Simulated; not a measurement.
System: TiPt₃, space group Pm-3m (No. 221).

Structure:
```
Pt Ti
1.0
     3.89700    0.00000    0.00000
     0.00000    3.89700    0.00000
     0.00000    0.00000    3.89700
Pt Ti
3 1
Direct
  0.50000 0.50000 0.00000
  0.50000 0.00000 0.50000
  0.00000 0.50000 0.50000
  0.00000 0.00000 0.00000
```

Calculation: plane-wave DFT, no spin polarisation; energies at scaled volumes of the given cell, shape and fractions fixed, counted from the fit's minimum, third-order Birch-Murnaghan fit. Level: r2SCAN.

- k mesh: 7×7×7
- occupations: Fermi–Dirac
- smearing width: 0.05 eV
- potentials: built-in PAW
- wave cutoff: 500 eV
- density cutoff: 2000 eV

Describe the result: the energy and pressure against volume. The volume takes the values 13.91, 14.20, 14.50, 14.80, 15.09, 15.39, 15.68 Å³/atom.

A third-order Birch–Murnaghan fit gives V0 = 15.07 Å³/atom, B0 = 257 GPa and B′ = 5.0. The energy is 84.22 meV/atom at volume 13.91 Å³/atom and 18.62 meV/atom at 15.68 Å³/atom; the lowest computed point is at volume 15.09 Å³/atom (0.03 meV/atom), in a single well. The pressure falls from 25.18 GPa at volume 13.91 Å³/atom to −9.32 GPa at 15.68 Å³/atom, and changes sign near 15.07 Å³/atom.

| volume (Å³/atom) | energy (meV/atom) | pressure (GPa) |
| --- | --- | --- |
| 13.91 | 84.22 | 25.18 |
| 14.20 | 44.83 | 17.62 |
| 14.50 | 18.62 | 10.90 |
| 14.80 | 4.12 | 4.92 |
| 15.09 | 0.03 | −0.40 |
| 15.39 | 5.20 | −5.12 |
| 15.68 | 18.62 | −9.32 |

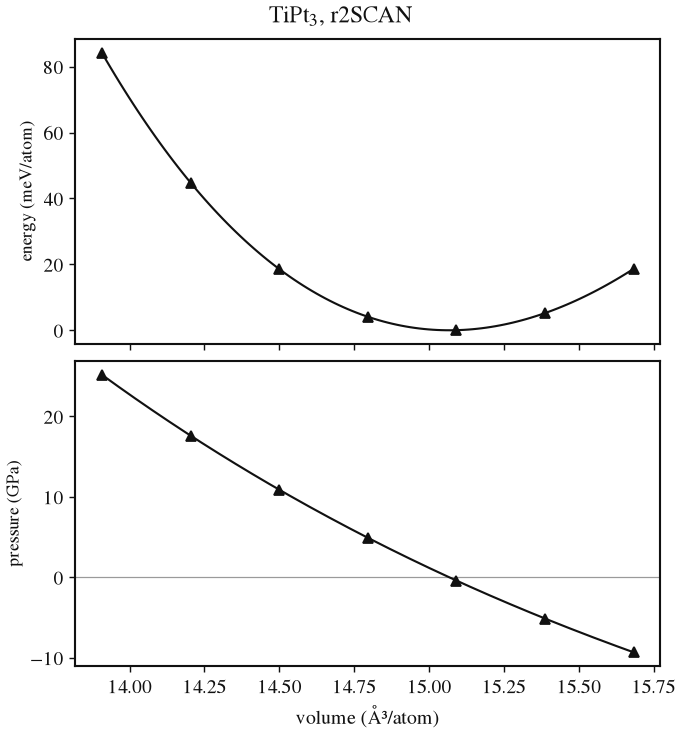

Keep in mind: spin-orbit coupling left out, heavy elements.

The r2SCAN equation of state behind this (4 atoms in its input) took 24 s on 2 threads of Arm Neoverse V2. The host was shared, and the program was a development build.
